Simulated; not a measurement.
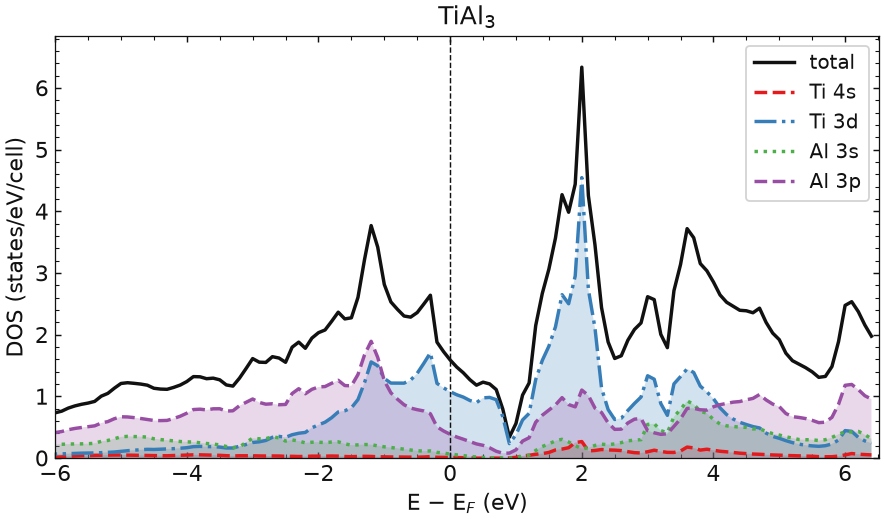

Describe the figure.

Density of states of TiAl₃, space group I4/mmm, 4 atoms in the cell. Method: DFT r2SCAN, scalar-relativistic, plane waves, PAW, no spin polarisation, 16×16×16 k mesh, 500 eV cutoff. Energies are counted from the Fermi level. The partial curves are projected on Löwdin-orthogonalised atomic shells.

It is a metal. The density of states at the Fermi level is about 1.6 per eV and cell (mean within 0.25 eV), or 0.4 per atom. By projected weight, the states within 0.3 eV of the Fermi level are Ti 3d (70 %) and Al 3p (25 %). Over the range shown, the centre of the Ti 3d weight lies 1.2 eV above the Fermi level, and about 30 % of the shell is filled. The tallest peak in the window is at 2.0 eV; by projected weight it is Ti 3d (70 %) and Al 3p (20 %).

A run of the r2SCAN single point behind this (4 atoms in its input) took 4.1 min (wall time) on one thread of AMD EPYC (Zen 3), with a peak memory of 1.4 GiB. The host was shared, and the program was a development build.
